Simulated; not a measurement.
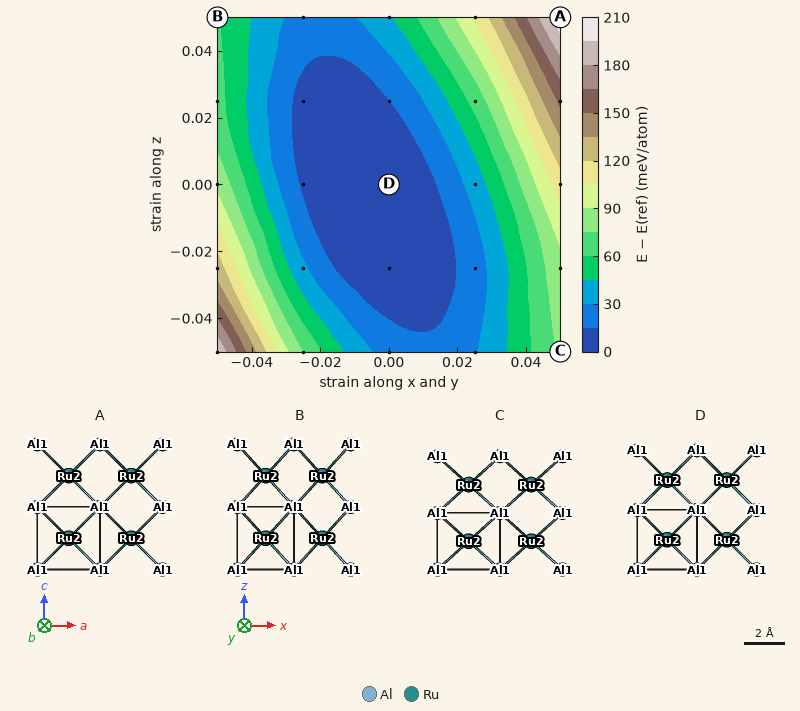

Solid AlRu (Pm-3m): the cell is strained equally along x and y and separately along z, with the atoms kept at their fractional coordinates. x, y and z are the Cartesian axes of the input. The map is interpolated between the computed points (dots). The lettered frames are marked on it. A ball-and-stick model of the cell of the calculation, repeated 2 × 2 × 2 with one cell outlined, seen along the b axis.

Method: DFT PBEsol, scalar-relativistic, plane waves, PAW. Settings: plane-wave cutoff 420 eV; k-point mesh 16 × 16 × 16; occupations gaussian; smearing width 0.15 eV; no spin polarisation. Energies (free energies at the smearing named) are counted from the cell as listed in its source, which wasn't relaxed.

Q: Describe the energy landscape.

A: In pairs of (strain along x and y; strain along z): the lowest computed point lies at (0.000, 0.000) (0.0 meV/atom), the highest at (0.050, 0.050) (205.0 meV/atom). The valley is tilted: raising the in-plane strain is made harder by raising the strain along z (cross term 0.55 of the geometric mean of the two curvatures). Over the ranges scanned the energy rises more along the first axis, the in-plane strain. The pressure runs from −24.8 GPa at (0.050, 0.050) to 41.1 GPa at (−0.050, −0.050). The frames lie at A (0.050, 0.050): 205.0 meV/atom, B (−0.050, 0.050): 60.6 meV/atom, C (0.050, −0.050): 77.3 meV/atom, D (0.000, 0.000): 0.0 meV/atom.

Cost: 24 of the runs behind this (PBEsol single point; inputs of 2 atoms) took 3.1 to 12 s of wall time each (median 8.4 s), on one thread of Arm Neoverse V1 or Intel Xeon at 2.7 GHz. Launch command: `dft run input.yaml --threads 1 --pin off --max-ram 2560MiB --backend cpu --events-out ev --progress --plain --runs-dir out`. The hosts were shared, so the times are rough. The program was a development build.
